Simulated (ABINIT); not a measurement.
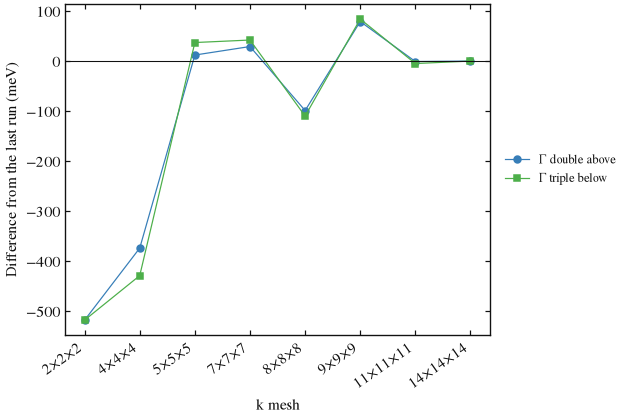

Levels of CsCl-type TiRu, space group Pm-3m (No. 221), 2 atoms in the cell (cubic a = 3.067 Å), a metal, as the k mesh is raised at fixed smearing. Each is counted from the Fermi level of its run and named by k point, degeneracy (spin aside) and its side in the last run. Method: BLYP, PseudoDojo NC SR PBE v0.5 stringent, no spin polarisation, no spin-orbit coupling, 1143 eV cutoff (ABINIT 10.8.3 (patched build)).

**How do these levels converge with the mesh?**

They move together: their mean lies up to 518 meV from that of the last run, and each level follows the mean within 27 meV. So it is mostly the Fermi level that moves: it is fixed by counting states on the mesh. The last step, from 11×11×11 to 14×14×14, still moves them by up to 5 meV.

| k mesh | Γ double above (eV) | Γ triple below (eV) |
| --- | --- | --- |
| 2×2×2 | 0.947 | −2.095 |
| 4×4×4 | 1.091 | −2.006 |
| 5×5×5 | 1.477 | −1.540 |
| 7×7×7 | 1.494 | −1.535 |
| 8×8×8 | 1.366 | −1.687 |
| 9×9×9 | 1.544 | −1.493 |
| 11×11×11 | 1.464 | −1.582 |
| 14×14×14 | 1.465 | −1.577 |

The potentials were made for another functional.

Cost: 8 timed runs behind this (BLYP single point; inputs of 2 atoms) took 12 s to 6.5 min of wall time each (median 77 s), on one thread of Arm Neoverse V1. Launch command: `abinit run.abi > log 2>&1`. The hosts were shared with other jobs.
